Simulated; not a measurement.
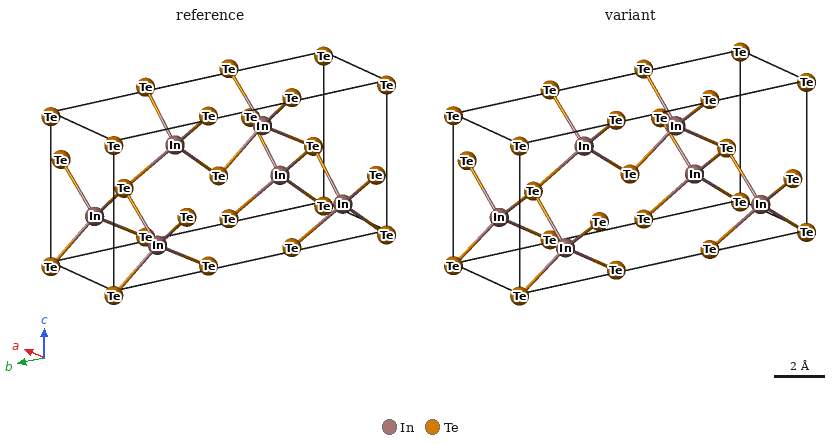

Left: solid In2Te3 (built on the database structure type) at its r2SCAN-relaxed geometry. Right: the same structure after one change, at the same scale. Style: ball-and-stick. Shown: the conventional cell (2 times the calculation's cell), from a free direction. Lengths and directions refer to the drawn axes.

Theory: DFT, r2SCAN, plane waves, PAW. Settings: plane-wave cutoff 500 eV; k-point mesh 8 × 8 × 8; occupations fixed; no spin polarisation.

Question: Which change leads from the left to the right?

Answer: The cell is strained by 0.0 % along c and +5.2 % across it (volume +10.7 %). The atoms were relaxed with r2SCAN under that strain, and this is a single point on that geometry.

Question: How do the computed properties respond?

Answer: The energy rises by 28.0 meV per atom. Pressure: 0.0 GPa before, −1.6 GPa after. The principal stresses (compression positive) are −1.0 GPa along c, −1.7 GPa along b, −2.3 GPa along a. The forces stay under 0.01 eV/Å. Among the bonded contacts that change: In–Te 2.862 → 2.909 Å, In–Te 2.838 → 2.864 Å, In–Te 2.738 → 2.760 Å. The space group stays Imm2 (No. 44).

Cost: of two timed runs behind this (r2SCAN single point; inputs of 5 atoms), the shorter took 18 s of wall time and the longer 19 s, on 4 threads of Intel Xeon 6975P-C (Granite Rapids). The hosts were shared, so the times are rough. The program was a development build.
